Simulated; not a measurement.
Read the following structure.

```xyz
8
Lattice="5.1724 0.0345 -0.0298 0.0345 5.2055 -0.0251 -0.0298 -0.0251 5.1820" Properties=species:S:1:pos:R:3 pbc="T T T"
Zr    2.5862    0.0172   -0.0149
S     5.0426    0.1576    0.0118
Zr   -0.0126    2.5777    5.1695
S     2.4736    2.7431    0.0142
Zr   -0.0149   -0.0125    2.5910
Zr    2.5885    2.6075    2.5636
S     2.4414    0.1278    2.6177
S     5.0449    2.7478    2.5902
```

Question: Before looking at a picture, describe the arrangement of atoms.

Answer: The stoichiometry is ZrS. The atoms as placed leave only P1. It is a distorted form of a face-centred cubic structure, space group Fm-3m (No. 225) within 0.45 Å: rock salt (NaCl type). It has 8 atoms to the cell (4 Zr, 4 S). The neighbours of Zr are six S in a distorted octahedral arrangement at 2.46 to 2.73 Å. S bonds to six Zr in a distorted octahedral arrangement at 2.46 to 2.73 Å. Some metal-metal contacts may not be counted. The bonds build a three-dimensional framework.

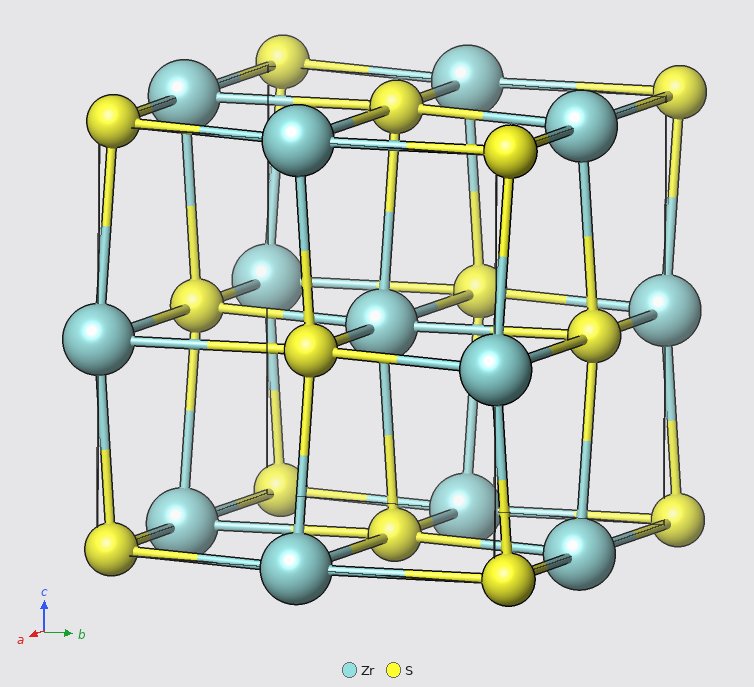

Drawn in the ball-and-stick manner and seen slightly off an axis. Atoms at the boundary of the drawn cell (a repeat of the simulation cell) (the box) are drawn once for each face, edge or corner they touch. Colours: zirconium light teal, sulfur yellow.

The structure was taken from a structure as deposited in the Crystallography Open Database. The cell was then strained or its atoms displaced on purpose. A calculation with the program used it as input.

At this level of theory the cell isn't at rest (compressed, at 6 GPa and force components up to 0.9 eV/Å), so its distances can differ from those at equilibrium, the more so the softer the solid.

Time and hardware: the PBE single point behind this (2 atoms in its input) needed 11 s of wall time on one thread of Intel Xeon 6975P-C (Granite Rapids), with a peak memory of 0.56 GiB. Command: `dft run input.yaml --threads 1 --pin off --max-ram 2560MiB --backend cpu --events-out ev --progress --plain --runs-dir out`. The host was shared, and the program was a development build.
